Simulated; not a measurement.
**SnP (Fm-3m): convergence test of the plane-wave cutoff**

The task is a convergence test of the plane-wave cutoff, for SnP (Fm-3m).

Program: an electronic-structure code, driven from Python. Level of theory: DFT LDA, plane waves, PAW. These are calculated values, not measurements.

## 1. The structure

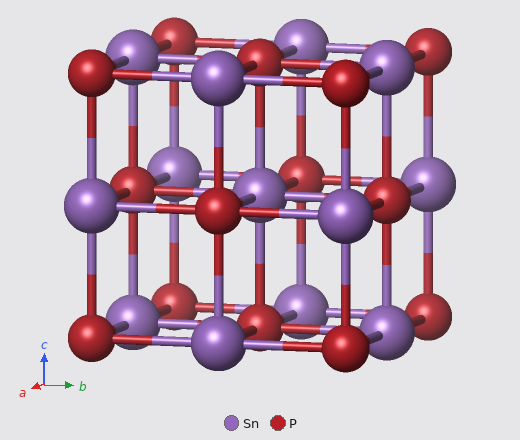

The starting structure, viewed slightly off an axis; tin purple, phosphorus red. The cell is the conventional one. Atoms on cell faces are repeated.

snp.cif, read by the script:

```cif
data_SnP
_cell_length_a 3.930575
_cell_length_b 3.930575
_cell_length_c 3.930575
_cell_angle_alpha 60.00000
_cell_angle_beta 60.00000
_cell_angle_gamma 60.00000
_symmetry_space_group_name_H-M 'P 1'
_symmetry_Int_Tables_number 1
loop_
_symmetry_equiv_pos_as_xyz
'x, y, z'
loop_
_atom_site_label
_atom_site_type_symbol
_atom_site_fract_x
_atom_site_fract_y
_atom_site_fract_z
Sn1 Sn    0.500000    0.500000    0.500000
P2 P    0.000000    0.000000    0.000000
```

## 2. Script

snp.py

```python
# -*- coding: utf-8 -*-
"""Convergence of SnP with the plane-wave cutoff."""

import csv

import dft as az
from ase.io import read

atoms = read("snp.cif")
xtal = az.Crystal.from_ase(atoms)

base = xtal.calculation()
base = base.functional("lda").kpoints(length=20)
base = base.occupations("cold", width=0.05)

rows = []
for value in [250, 350, 450, 550, 650, 750]:
    rep = base.basis(value).run(threads=1).report
    rows.append((value, rep["free_energy_ev"] / len(rep["lattice"]["sites"]), rep["n_iterations"], rep["n_pw"]))

with open("ecut.csv", "w", newline="") as handle:
    writer = csv.writer(handle)
    writer.writerow(["cutoff (eV)", "F/atom (eV)", "iterations", "plane waves"])
    writer.writerows([round(v, 5) if isinstance(v, float) else v for v in row] for row in rows)

# the last row is the reference
for row in rows[:-1]:
    shift = 1000 * (row[1] - rows[-1][1])
    print(f"{row[0]}: {shift:+.2f} meV/atom" + ("  (within 5 meV)" if abs(shift) < 5 else ""))
```

## 3. Launch

Run with:

```
> python snp.py
```

Output:

```text
DeckWarning: basis.ecutwfc = 250 eV is below the records' recommended 420 eV, and the density's cutoff is lower with it unless basis.ecutrho_ratio is high enough to keep the records' density cutoff: compare with a run at a higher cutoff
DeckWarning: basis.ecutwfc = 350 eV is below the records' recommended 420 eV, and the density's cutoff is lower with it unless basis.ecutrho_ratio is high enough to keep the records' density cutoff: compare with a run at a higher cutoff
250: +355.96 meV/atom
350: +7.03 meV/atom
450: +0.74 meV/atom  (within 5 meV)
550: +0.26 meV/atom  (within 5 meV)
650: +0.04 meV/atom  (within 5 meV)
```

(Warnings from the package without file and line.)

Wall time 3.9 s (1 thread, shared host).

File ecut.csv afterwards:

```csv
cutoff (eV),F/atom (eV),iterations,plane waves
250,-3302.42967,6,387
350,-3302.7786,7,609
450,-3302.78489,6,941
550,-3302.78537,6,1243
650,-3302.78559,6,1639
750,-3302.78563,6,1989
```

Lines on the test bed's own set-up are left out of the output.

A comment line of the script is reworded here; the code is as run.

## 4. The engine's runs

The 6 runs, in the order started:

| run | cutoff (eV) | energy from run 6 (meV/atom) | SCF cycles | CPU time (s) |
| --- | --- | --- | --- | --- |
| 1 | 250 | 355.96 | 6 | 0.26 |
| 2 | 350 | 7.03 | 7 | 0.34 |
| 3 | 450 | 0.74 | 6 | 0.33 |
| 4 | 550 | 0.26 | 6 | 0.43 |
| 5 | 650 | 0.04 | 6 | 0.49 |
| 6 | 750 | 0.00 | 6 | 0.55 |

Energies are free energies F = E - TS of the smeared occupations. 

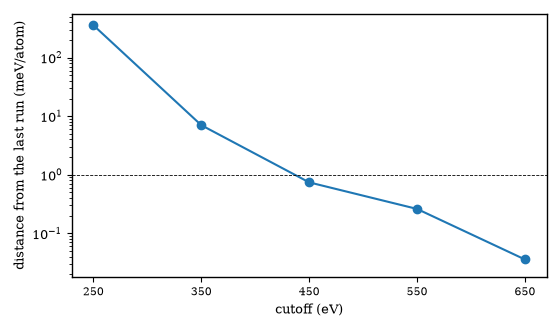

How far each run lies from the last one; the dashed line marks 1 meV/atom.

## 5. Results

| quantity | value |
| --- | --- |
| runs compared | 6 |
| last run but one, from the last | +0.04 meV/atom |
| within 5 meV/atom of the last run from | 450 |

What this shows: Runs 1, 2: each has a cutoff under the recommended one, so what rests on them isn't a property of the system. From 450 eV on it stays within 5 meV an atom of the value at 750 eV; the first row (250 eV) is off by 356.0 meV and the last but one by 0.04 meV. The energy falls steadily, as expected when plane waves are added. Caveats:
- The mesh is modest for a metal, so energies can be off by several to tens of meV an atom and pressures by half a GPa or more; differences at equal mesh fare better.
- This cell is a computed structure, which may not be the phase found in nature.
- Shifts are counted from the last row, which is itself no proven limit.
